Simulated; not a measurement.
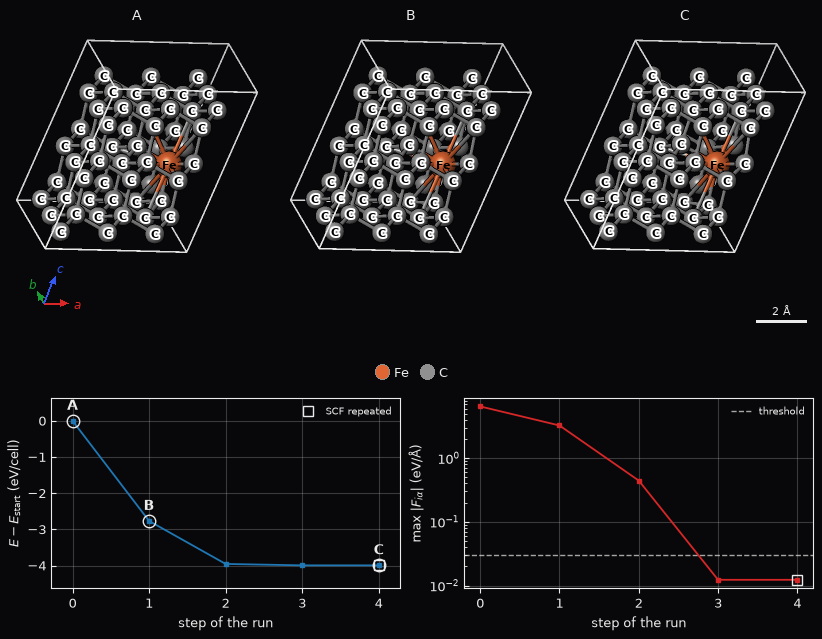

Frames of a relaxation of a defect cell of composition FeC₅₃ (cell charge −2), marked on the history of the run. A ball-and-stick model of the cell of the calculation (origin shifted), seen from a free direction.

Computed with DFT, PBE, plane-wave PAW, default files, scalar-relativistic. (plane-wave cutoff 420 eV; k-point mesh 3 × 3 × 3; occupations fermi dirac; smearing width 0.01 eV; collinear spin; atoms relaxed in a fixed cell; force threshold 0.03 eV/Å; at most 40 steps)

**What happens along the run?**

The largest moves, 0.19 Å, are those of C atoms. Fe stays in place. The lattice vectors keep their values. Near-neighbour distances that change, for instance: C–Fe 1.544 → 1.735 Å, C–C 1.544 → 1.491 Å, C–C 1.544 → 1.518 Å, C–Fe 2.522 → 2.536 Å. Bond angles that change, for instance: Fe–C–C 109.5° → 103.4°, C–C–C 109.5° → 103.9°, C–C–C 109.5° → 114.8°. Over 3 accepted moves (4 points after the start) the energy falls by 3.994 eV per cell of the calculation. The largest force component goes from 6.5 to 0.012 eV/Å. 1 step only repeated the SCF at the same geometry. The program noted that the starting moments weren't kept. From step 0 to 1: C atoms move most (0.08 Å), energy −2.768 eV per cell of the calculation. From step 1 to 4: C atoms move most (0.11 Å), energy −1.226 eV per cell of the calculation.

Limits of the set-up: the periodic images lie only 7.6 Å apart, so the values are limited by the cell's size; the cell is charged, on a uniform background, and energies carry no finite-size correction.

Time and hardware: the run behind this (54 atoms in its input) took 3.6 min of wall time on one thread of Intel Xeon Platinum 8559C (Emerald Rapids). Command: `dft run input.yaml --threads 1 --pin off --max-ram 3072MiB --backend cpu --events-out ev --progress --plain --runs-dir out`. The host was shared, and the program was a development build.
